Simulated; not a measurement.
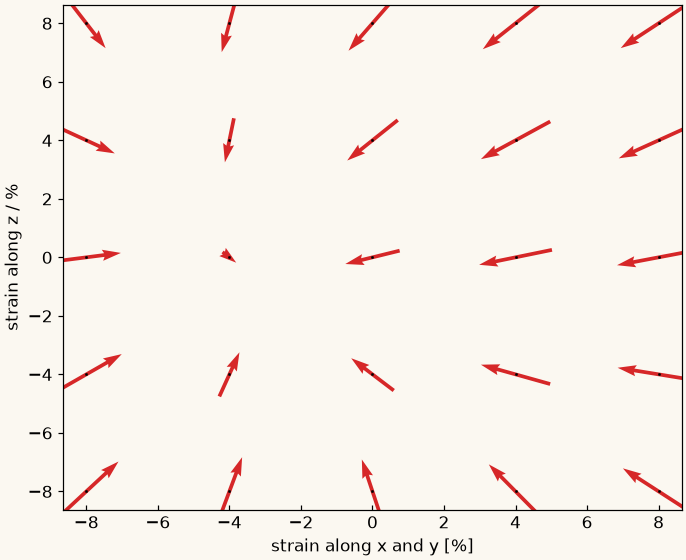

ZnH₂O₂ (P-3m1, No. 164; 5 atoms in the cell). The cell is strained homogeneously, by one strain along x and y and another along z, with fractional coordinates fixed (x along [1 0 0], z along [0 0 1] of the conventional cell). The first coordinate is: strain along x and y; the second: strain along z. Grid: 5 × 5 points. The reference cell is the one listed in the database, not relaxed at this level. Theory: DFT LDA, scalar-relativistic, plane waves, PAW. Settings: cutoff 420 eV, k-mesh 9×9×6 in the order of the run's cell vectors, gaussian smearing 0.05 eV, no spin polarisation.

Drawn: dots at the grid points, arrows along the force (downhill), their lengths compressed.

### The arrows alone are given. Where is the energy lowest?

The arrows converge at about strain along x and y = −4 %, strain along z = 0 % (read from the interpolated surface).

The energy map of the same scan:

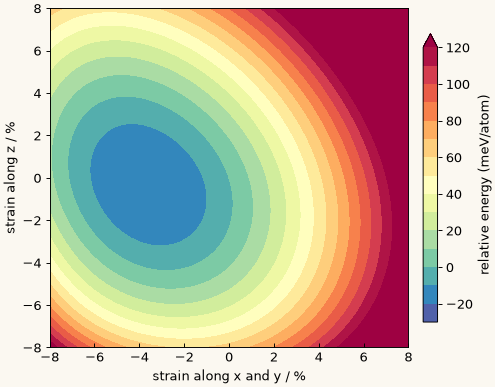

Energies are in meV/atom, from the unstrained cell; between grid points the surface is interpolated.
